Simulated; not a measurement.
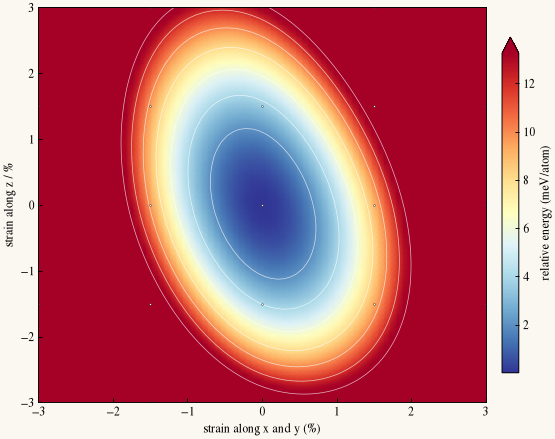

TiC (Fm-3m, No. 225; 2 atoms in the cell). 
- The cell is strained homogeneously, by one strain along x and y and another along z, with fractional coordinates fixed (x, y and z along the cube axes).
- The first coordinate is: strain along x and y; the second: strain along z.
- The grid has 5 × 5 points.
- All energies are given in meV/atom relative to the lowest grid point.
- The reference cell is the one listed in the database, not relaxed at this level.
- The calculation used DFT r2SCAN, scalar-relativistic, plane waves, PAW. Settings: cutoff 500 eV, k-mesh 18×18×18, gaussian smearing 0.15 eV, no spin polarisation.

In the figure: a smooth colour map with a few white contour lines, dots at the grid points, one colour for all values above the top of the scale. Between grid points the surface is interpolated.

Question: Estimate the clamped-ion elastic constants that this map fixes.

Answer: With the cell volume of 20.3 Å³, the curvatures of the interpolated surface at its minimum give C₁₁ + C₂₂ + 2C₁₂ ≈ 1300 GPa, C₃₃ ≈ 530 GPa and C₁₃ + C₂₃ ≈ 260 GPa (clamped ions, Cartesian axes of the cell). A stretch of 1 % along z with free sides (kept equal in x and y) would change the in-plane lengths by about −0.20 %.
